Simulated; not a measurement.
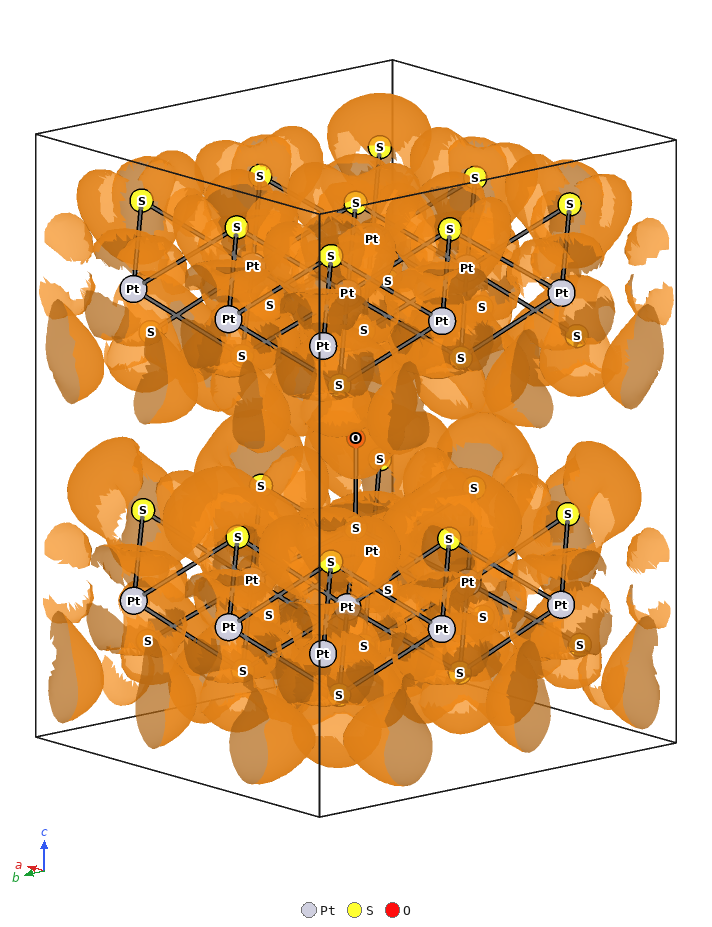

*Interstitial O in PtS2 (54-site supercell, charge −1 at the neutral defect's positions). Change of density from the neutral defect, for each electron added, positive where density is gained: orange surfaces at +0.0015, none at −0.0015 1/Å³, in the supercell (defect at the centre) seen at an oblique angle (the regions close to the nuclei are left out). Cores are masked to 0.9 Å (Pt), 0.7 Å (S) and 0.6 Å (O).*

Host space group P-3m1; k mesh 3×3×1, Gaussian smearing of 0.05 eV; spin-polarised; the charge is compensated by a uniform background, with no correction for the cell's size. The O atom has relaxed 1.1 Å away from where it was put; distances are from its end position. The defect started at one place with small seeded moments; other sites and spin states weren't tried.

These are results of DFT PBE, scalar-relativistic, plane waves, PAW, not measurements.

In a PAW calculation such maps are meaningful between the atoms, not at the nuclei.

### Where does the charge come from or go?

The map is the change of the whole density, so it holds the host's screening as well as the carrier: under 10 % of it stands above the even share that like atoms far from the site hold, and under 10 % lies on the two atoms within 1.8 Å of the site, out of 55.
Shares are sums over atomic cells sized by the Bader volumes.
Neither charge state keeps a moment in this calculation; in the one with an odd electron count both spins share partly filled bands, which isn't shown to be the ground state.
The charged cell has no gap at its Fermi level and the moment changes by less than the charge: the charge is exchanged largely with partly filled bands or levels, so in this small cell it isn't a clean charge state of the defect, whatever the isolated defect does.

Run times: 4.2 min (charged defect), 8.6 s (perfect supercell) and 3.9 min (neutral defect), on 8 threads of Arm Neoverse V2 (shared host).
